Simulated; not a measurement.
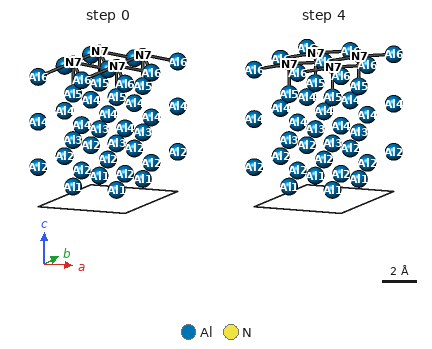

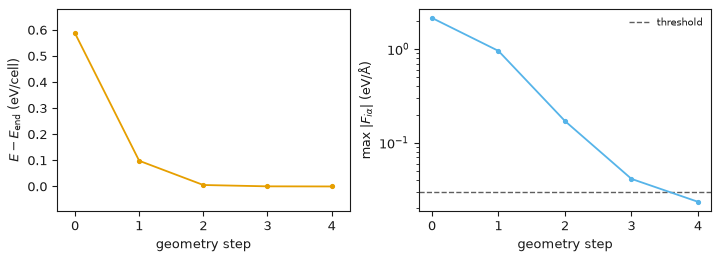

First and last geometry of a constrained relaxation of a slab of composition Al$_{6}$N (cut from the Fm-3m phase), with the history of the run. The picture is a ball-and-stick view of the 2 × 2 repeat of the cell, outlined in the plane, without the vacuum, seen slightly off an axis.

Case: N put over an Al atom of a lower plane. The slab is the (1 1 0) face of Al with N on it. 3 atoms are held fixed.

Method: DFT PBEsol, scalar-relativistic, plane waves, PAW. Settings: plane-wave cutoff 420 eV; k-point mesh 10 × 7 × 1; occupations gaussian; smearing width 0.1 eV; no spin polarisation; dipole correction; atoms relaxed in a fixed cell; force threshold 0.03 eV/Å; at most 70 steps.

**What do the curves and the structures tell?**

It converged. The energy falls by 0.587 eV per cell of the calculation in 4 geometry steps. Largest force component left free by the constraints: 2.2 eV/Å at the start, 0.023 eV/Å at the end. The atom that moves furthest is Al6 (0.44 Å along the normal (+c)). Largest moves by element: Al 0.44 Å, N 0.09 Å. The lattice vectors keep their values. Some distances before and after: Al6–N7 2.546 → 2.462 Å, Al5–N7 1.920 → 1.848 Å.

Limits of the set-up: the cell has an odd number of electrons but was run without spin polarisation; the periodic images lie only 2.8 Å apart, so the values are limited by the cell's size.

Cost: the PBEsol relaxation behind this (7 atoms in its input) took 43 s of wall time on one thread of Intel Xeon 6975P-C (Granite Rapids), with a peak memory of 0.5 GiB. Launch command: `dft run input.yaml --threads 1 --pin off --max-ram 2560MiB --backend cpu --events-out ev --progress --plain --runs-dir out`. The host was shared, and the program was a development build.
